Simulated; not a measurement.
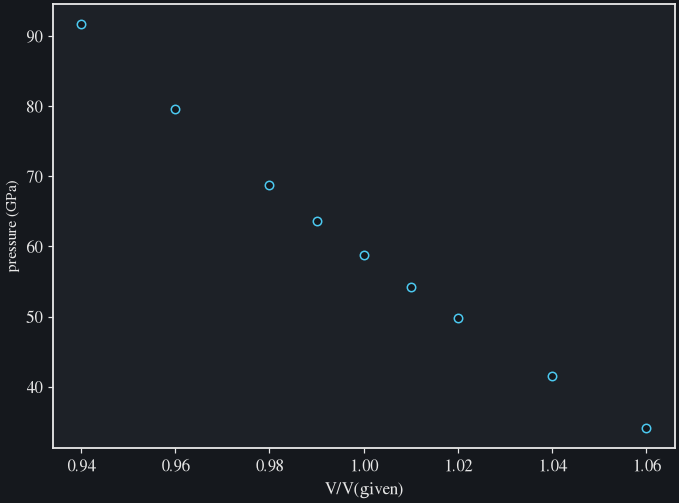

How it was computed, with an electronic-structure code: periodic Kohn-Sham DFT of a crystal at fixed atoms, scaled to the stated factor times the given cell; pressure positive in compression. Level: PBEsol.

```tsv
setting	value
method	all-electron PAW
relativity	scalar
k mesh	10×10×10
occupations	Fermi–Dirac
smearing width	0.02 eV
nucleus	Gaussian
```

Structure:
```cif
data_structure
_symmetry_space_group_name_H-M 'P 1'
_symmetry_Int_Tables_number 1
_cell_length_a 2.8178
_cell_length_b 2.8178
_cell_length_c 2.8178
_cell_angle_alpha 60.000
_cell_angle_beta 60.000
_cell_angle_gamma 60.000
_cell_volume 15.82
loop_
_atom_site_label
_atom_site_type_symbol
_atom_site_fract_x
_atom_site_fract_y
_atom_site_fract_z
_atom_site_occupancy
Ga1 Ga 0.50000 0.50000 0.50000 1
N1 N 0.00000 0.00000 0.00000 1
```

Figure. Pressure against V/V(given) for GaN, space group Fm-3m (No. 225).

V(given) is 7.91 Å³/atom.

The pressure falls from 91.7 GPa at V/V(given) 0.94 to 34.1 GPa at 1.06.

Caveats: cell far from its zero-pressure volume; the volumes run don't bracket the minimum of the energy, so any equilibrium value is extrapolated.

Input of one of the runs behind the figure:
```
crystal:
  lattice:
    - [0.0, 1.9925, 1.9925]
    - [1.9925, 0.0, 1.9925]
    - [1.9925, 1.9925, 0.0]
  atoms:
    - { symbol: Ga, position: [0.5, 0.5, 0.5] }
    - { symbol: "N", position: [0.0, 0.0, 0.0] }
kpoints:
  mp_grid: { grid: [10, 10, 10] }
  band_path:
    path:
      - [0.0, 0.0, 0.0]
      - [0.5, 0.0, 0.5]
      - [0.625, 0.25, 0.625]
      - [0.375, 0.375, 0.75]
      - [0.0, 0.0, 0.0]
      - [0.5, 0.5, 0.5]
      - [0.5, 0.25, 0.75]
      - [0.5, 0.0, 0.5]
    npoints: 8
scf:
  occupations: { method: fermi_dirac, width: 0.02 }
hamiltonian:
  xc: pbesol
  pseudopotentials: { kind: all_electron, datasets: crystal }
output:
  forces: true
  stress: true
  eigenvalues: true
  efg: { contact_densities: true }
```

Run as:
```bash
dft run input.yaml --threads 1 --pin off --max-ram 3072MiB --backend cpu --events-out ev --progress --plain --runs-dir out
```

Time and hardware: 9 timed runs behind this (inputs of 2 atoms) took 4 to 7.2 s of wall time each (median 4.4 s), on one thread of Intel Xeon 6975P-C (Granite Rapids). The hosts were shared, and the program was a development build.
